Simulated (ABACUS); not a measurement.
# Fe2O3 (Hematite) (R-3c) in ABACUS: equation of state, part 2 of 2

ABACUS 3.10.1. The steps go on from the part before.

## Step 4: Equation of state, PBE, collinear spin, ferromagnetic start, 9.89 Å³/atom (volume scaled by 0.98)

The input, INPUT:

```
INPUT_PARAMETERS
suffix              Fe2O3
calculation         scf
basis_type          pw
pseudo_dir          ./
symmetry            1
dft_functional      pbe
ecutwfc             90
pseudo_rcut         10
nspin               2
nbands              66
ks_solver           dav
smearing_method     fd
smearing_sigma      0.00367493
scf_thr             1e-08
scf_nmax            100
mixing_type         broyden
mixing_beta         0.4
cal_force           1
cal_stress          1
kpar                4
```

The input, STRU:

```
ATOMIC_SPECIES
Fe 55.8450 Fe.upf
O 15.9990 O.upf

LATTICE_CONSTANT
1.8897261246

LATTICE_VECTORS
2.5020934503 1.4445843271 4.5598558950
-2.5020934503 1.4445843271 4.5598558950
0.0000000000 -2.8891686542 4.5598558950

ATOMIC_POSITIONS
Direct

Fe
0.0
4
0.3553000000 0.3553000000 0.3553000000 1 1 1 mag 3
0.1447000000 0.1447000000 0.1447000000 1 1 1 mag 3
0.6447000000 0.6447000000 0.6447000000 1 1 1 mag 3
0.8553000000 0.8553000000 0.8553000000 1 1 1 mag 3

O
0.0
6
0.5559000000 0.2500000000 0.9441000000 1 1 1 mag 0
0.2500000000 0.9441000000 0.5559000000 1 1 1 mag 0
0.9441000000 0.5559000000 0.2500000000 1 1 1 mag 0
0.4441000000 0.7500000000 0.0559000000 1 1 1 mag 0
0.7500000000 0.0559000000 0.4441000000 1 1 1 mag 0
0.0559000000 0.4441000000 0.7500000000 1 1 1 mag 0
```

The input, KPT:

```
K_POINTS
0
Gamma
7 7 7 0 0 0
```

On the command line:

```bash
> OMP_NUM_THREADS=1 mpirun -np 4 abacus > log
```

Run time: 5.9 min. Hardware: 4 MPI ranks of Intel Xeon Platinum 8488C (Sapphire Rapids), shared host; peak memory 2.2 GiB.

The run converged. Its results:

```
Free energy            : -16341.0303 eV
Pressure               : 4.5 GPa
Largest force          : 0.689 eV/Å
Band gap on the k mesh : none (metal or under the smearing width)
Net moment             : 16.03 μB per cell
Absolute moment        : 16.04 μB per cell
```

Caveat: semilocal functionals often make such compounds metallic where correlation or magnetic order opens a gap, which also shifts bond lengths; only a ferromagnetic start was run, and an antiferromagnetic order may lie lower in energy.

## Step 5: Equation of state, PBE, collinear spin, ferromagnetic start, 10.09 Å³/atom

INPUT is that of step 4.

STRU, as its differences from that of step 4:

```diff
@@ -8,5 +8,5 @@
 LATTICE_VECTORS
-2.5020934503 1.4445843271 4.5598558950
--2.5020934503 1.4445843271 4.5598558950
-0.0000000000 -2.8891686542 4.5598558950
+2.5190000000 1.4543453281 4.5906666667
+-2.5190000000 1.4543453281 4.5906666667
+0.0000000000 -2.9086906562 4.5906666667
```

KPT is that of step 4.

On the command line:

```bash
> OMP_NUM_THREADS=1 mpirun -np 4 abacus > log
```

Run time: 5.6 min. Hardware: 4 MPI ranks of Intel Xeon Platinum 8488C (Sapphire Rapids), shared host; peak memory 2.2 GiB.

The run converged. Its results:

```
Free energy            : -16341.0717 eV
Pressure               : 2.0 GPa
Largest force          : 0.544 eV/Å
Band gap on the k mesh : none (metal or under the smearing width)
Net moment             : 16.67 μB per cell
Absolute moment        : 16.67 μB per cell
```

Caveat: semilocal functionals often make such compounds metallic where correlation or magnetic order opens a gap, which also shifts bond lengths; only a ferromagnetic start was run, and an antiferromagnetic order may lie lower in energy.

## Step 6: Equation of state, PBE, collinear spin, ferromagnetic start, 10.29 Å³/atom (volume scaled by 1.02)

INPUT is that of step 5.

STRU, as its differences from that of step 5:

```diff
@@ -8,5 +8,5 @@
 LATTICE_VECTORS
-2.5190000000 1.4543453281 4.5906666667
--2.5190000000 1.4543453281 4.5906666667
-0.0000000000 -2.9086906562 4.5906666667
+2.5356826054 1.4639770348 4.6210693187
+-2.5356826054 1.4639770348 4.6210693187
+0.0000000000 -2.9279540696 4.6210693187
```

KPT is that of step 5.

Potentials or basis: PseudoDojo NC SR 0.4.1 PBE standard, plane waves.

On the command line:

```bash
> OMP_NUM_THREADS=1 mpirun -np 4 abacus > log
```

Run time: 6.1 min. Hardware: 4 MPI ranks of Intel Xeon Platinum 8488C (Sapphire Rapids), shared host; peak memory 2.2 GiB.

Results (log left out):

```
Free energy            : -16341.0827 eV
Pressure               : -0.3 GPa
Largest force          : 0.400 eV/Å
Band gap on the k mesh : none (metal or under the smearing width)
Net moment             : 17.29 μB per cell
Absolute moment        : 17.30 μB per cell
```

Caveat: semilocal functionals often make such compounds metallic where correlation or magnetic order opens a gap, which also shifts bond lengths; only a ferromagnetic start was run, and an antiferromagnetic order may lie lower in energy.

## Step 7: Equation of state, PBE, collinear spin, ferromagnetic start, 10.49 Å³/atom (volume scaled by 1.04)

INPUT is that of step 6.

STRU, as its differences from that of step 6:

```diff
@@ -8,5 +8,5 @@
 LATTICE_VECTORS
-2.5356826054 1.4639770348 4.6210693187
--2.5356826054 1.4639770348 4.6210693187
-0.0000000000 -2.9279540696 4.6210693187
+2.5521485382 1.4734836456 4.6510771032
+-2.5521485382 1.4734836456 4.6510771032
+0.0000000000 -2.9469672911 4.6510771032
```

KPT is that of step 6.

On the command line:

```bash
> OMP_NUM_THREADS=1 mpirun -np 4 abacus > log
```

It took 5.2 min on 4 MPI ranks of Intel Xeon Platinum 8488C (Sapphire Rapids), shared host; peak memory 2.2 GiB.

It converged, with:

| Property | Result |
| --- | --- |
| Free energy | -16341.0661 eV |
| Pressure | -2.4 GPa |
| Largest force | 0.273 eV/Å |
| Band gap on the k mesh | none (metal or under the smearing width) |
| Net moment | 17.88 μB per cell |
| Absolute moment | 17.89 μB per cell |

Caveat: semilocal functionals often make such compounds metallic where correlation or magnetic order opens a gap, which also shifts bond lengths; only a ferromagnetic start was run, and an antiferromagnetic order may lie lower in energy.

## Step 8: Equation of state, PBE, collinear spin, ferromagnetic start

This step only gathers the single runs of the series.

What came out:

| Quantity | Value |
| --- | --- |
| Equilibrium volume | 10.27 Å³/atom (rough: see the caveat) |
| Bulk modulus at fixed shape and positions | 119 GPa (rough) |

Energy against volume, from the lowest point:
```csv
volume (Å³/atom),energy (meV/atom)
9.485,23.00
9.687,12.69
9.889,5.24
10.091,1.10
10.293,0.00
10.494,1.66
```

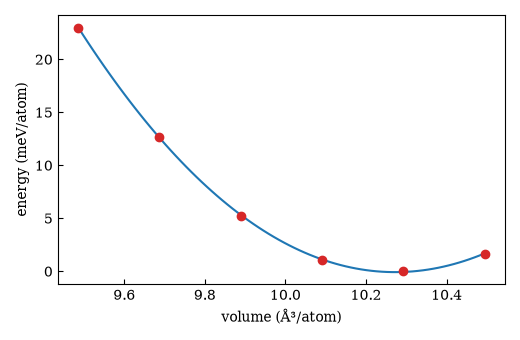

E(V) and its fit.

Caveat: the fit is doubtful: noisy points or a state that changes with volume; the cell was scaled at fixed shape and fractional positions, which overstates the stiffness of a crystal with free parameters, most of all of layers and chains.
